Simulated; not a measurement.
NbRu: several calculations on one system

**1. Relaxation**

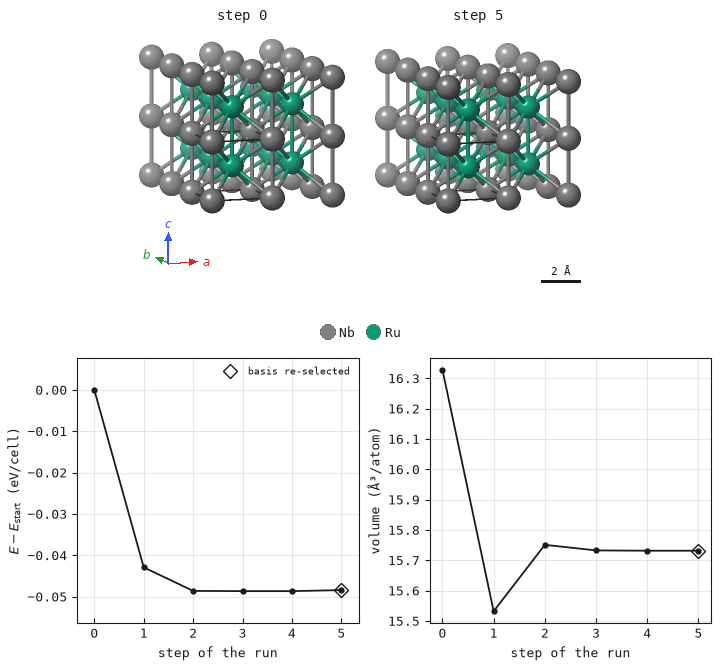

First and last geometry of a relaxation of solid NbRu (set up in P4/mmm), with the history of the run. Style: ball-and-stick. Shown: the cell of the calculation, repeated 2 × 3 × 2 with one cell outlined, slightly off an axis.

Case: biaxial strain in the a-b plane of +4.0 %; c and atoms relaxed.

These are results of DFT PBEsol, scalar-relativistic, plane waves, PAW, not measurements. Settings: plane-wave cutoff 420 eV; k-point mesh 16 × 16 × 16; occupations gaussian; smearing width 0.1 eV; no spin polarisation; cell relaxed at fixed a, b, gamma; force threshold 0.008 eV/Å; at most 40 steps.

Did the run converge, and what did it change?

It converged. No atom moves by more than 0.005 Å relative to the cell. The volume changes by −3.7 %, with a = b unchanged at 3.265 Å, c 3.064 → 2.952 Å (−3.7 %). Some distances before and after: Nb–Nb 3.064 → 2.952 Å, Ru–Ru 3.064 → 2.952 Å, Nb–Ru 2.771 → 2.740 Å. The space group stays P4/mmm (No. 123). Over 4 accepted moves (5 points after the start) the energy falls by 48.4 meV per cell of the calculation. All forces vanish by symmetry, so only the cell relaxes. Pressure: −12.17 GPa at the start and −3.91 GPa at the end. At 1 point the geometry stayed and the basis and grid were re-selected for the new cell (energy shift of 0.2 meV per cell of the calculation at most each time).

```tsv
step	E − E(0), meV/atom	pressure, GPa	volume, Å³/atom	note
0	0.00	-12.17	16.328	
1	-21.45	-0.75	15.532	
2	-24.30	-4.21	15.751	
3	-24.33	-3.93	15.733	
4	-24.33	-3.91	15.732	
5	-24.20	-3.91	15.732	same geometry, new basis
```

**2. Relaxation**

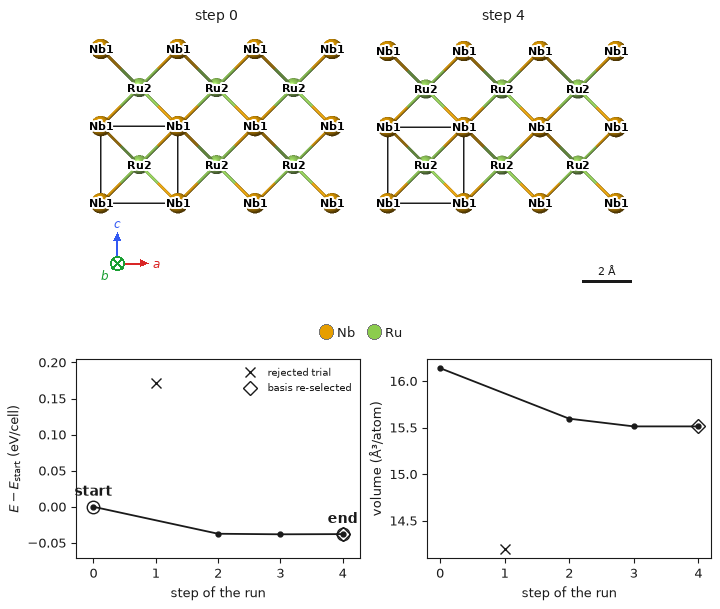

First and last geometry of a relaxation of a crystal of NbRu (set up in Pm-3m) (coarse preliminary run), with the history of the run. Style: ball-and-stick. Shown: the cell of the calculation, repeated 3 × 1 × 2 with one cell outlined, along the b axis.

The calculation used DFT PBEsol, scalar-relativistic, plane waves, PAW.

The input:
```yaml
crystal:
  lattice:
    - [3.184, 0.0, 0.0]
    - [0.0, 3.184, 0.0]
    - [0.0, 0.0, 3.184]
  atoms:
    - { symbol: Nb, position: [0.0, 0.0, 0.0] }
    - { symbol: Ru, position: [0.5, 0.5, 0.5] }
basis:
  ecutwfc: 420
kpoints:
  mp_grid: { grid: [6, 6, 6] }
hamiltonian:
  xc: pbesol
scf:
  occupations: { method: gaussian, width: 0.1 }
output:
  forces: true
  stress: true
  eigenvalues: true
relax:
  adjacent_minimum: "off"
  f_tol: 0.05
  max_steps: 80
  cell: { stress_tol: 0.5 }
```

Launched with:
```bash
dft run input.yaml --threads 1 --pin off --max-ram 2560MiB --backend cpu --events-out ev --progress --plain --runs-dir out
```

Question: What do the curves and the structures tell?

Answer: It converged. The energy falls by 37.8 meV per cell of the calculation in 2 accepted moves (4 points after the start). All forces vanish by symmetry, so only the cell relaxes. The pressure goes from −9.34 to −0.01 GPa. The line search rejected the trial step at point 1 of the run, counted from 0. The SCF was repeated once at an unchanged geometry on a basis and grid sized afresh for the cell, which shifted the energy by 0.3 meV per cell of the calculation at most. The atoms keep their places relative to the cell (all moves are under 0.005 Å). Cell: a = b = c 3.184 → 3.142 Å (−1.3 %). Volume −3.9 %. Near-neighbour distances that change, for instance: Nb1–Nb1 3.184 → 3.142 Å, Nb1–Ru2 2.757 → 2.721 Å. The space group stays Pm-3m (No. 221).

**3. A change**

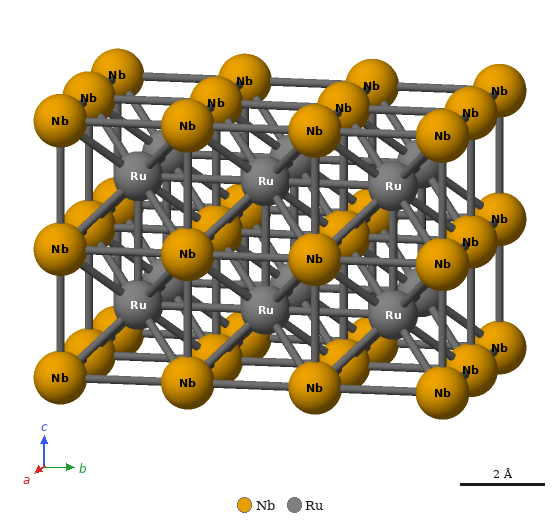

Reference structure: solid NbRu (set up in Pm-3m). Style: ball-and-stick. Shown: the cell of the calculation, repeated 2 × 3 × 2 with one cell outlined, slightly off an axis.

Level of theory: DFT PBEsol, scalar-relativistic, plane waves, PAW. Set-up: plane-wave cutoff 420 eV; k-point mesh 16 × 16 × 16; occupations gaussian; smearing width 0.1 eV; no spin polarisation.

The variant: Biaxial strain in the a–b plane, −4.0 %, is applied. The c axis and the atoms are relaxed.

Predict the response.

It lowers the energy by 26.7 meV per atom. The pressure goes from 0.0 to 0.8 GPa. The principal stresses (compression positive) are 0.0 GPa along c and 1.2 GPa across it. The volume changes by −0.3 %, with a = b 3.139 → 3.014 Å (−4.0 %), c 3.139 → 3.397 Å (+8.2 %). The atoms keep their places relative to the cell (all moves are under 0.005 Å). Among the bonded contacts that change: Nb–Nb 3.139 → 3.014 to 3.397 Å, Ru–Ru 3.139 → 3.014 to 3.397 Å, Nb–Ru 2.719 → 2.725 Å. The space group (tolerance 0.01 Å) goes from Pm-3m (No. 221) to P4/mmm (No. 123).

The changed structure in the same view:

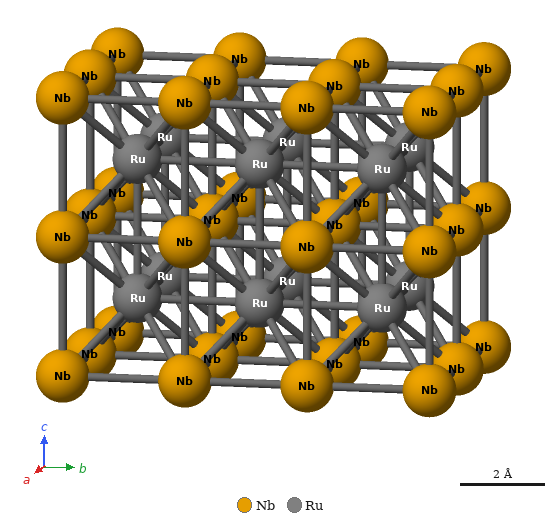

Wall time of the runs with 2 atoms in the input, where recorded: PBEsol single point, 5.3 s; PBEsol cell relaxation (3 runs), 17 to 92 s each. They ran on one thread of Intel Xeon Platinum 8259CL (Skylake/Cascade Lake) or Intel Xeon at 2.5 GHz (Skylake/Cascade Lake). This isn't a like-for-like benchmark. The hosts were shared with other jobs. The program was a development build.
